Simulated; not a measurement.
Given this structure:

```yaml
crystal:
  lattice:
    - [3.40468, 0.00000, 0.00000]
    - [-1.70234, 2.94854, 0.00000]
    - [0.00000, 0.00000, 4.90674]
  atoms:
    - { symbol: Sb, position: [0.33333, 0.66667, 0.25000] }
    - { symbol: Sb, position: [0.66667, 0.33333, 0.75000] }
```

Q: Characterise the structure given above.

A: The element is antimony. Its lattice is primitive hexagonal, its space group P6_3/mmc (No. 194). The cell holds two atoms.

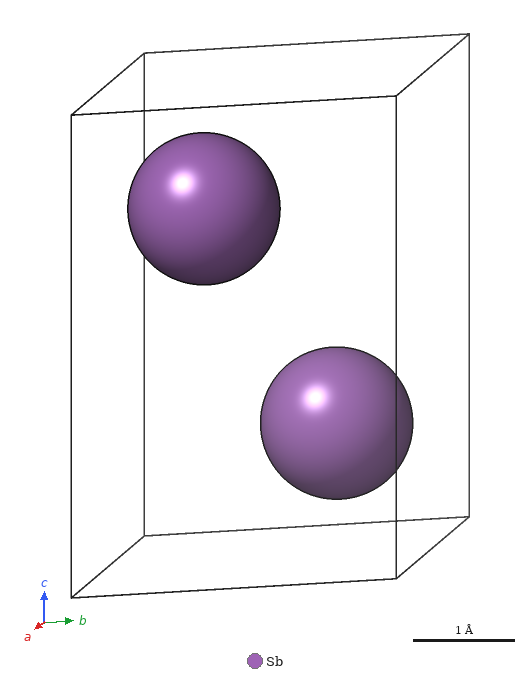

Structure drawing (spheres-only), viewed slightly off an axis. The parallelepiped is the conventional unit cell.

The structure was taken from a structure as deposited in the Crystallography Open Database. The cell was then strained or its atoms displaced on purpose. A calculation with the program used it as input.

At this level of theory the cell isn't at rest (compressed, at 8 GPa), so its distances can differ from those at equilibrium, the more so the softer the solid.

The PBE single point behind this (2 atoms in its input) needed 2.6 s (wall time) on one thread (processor not recorded). The program was a development build.
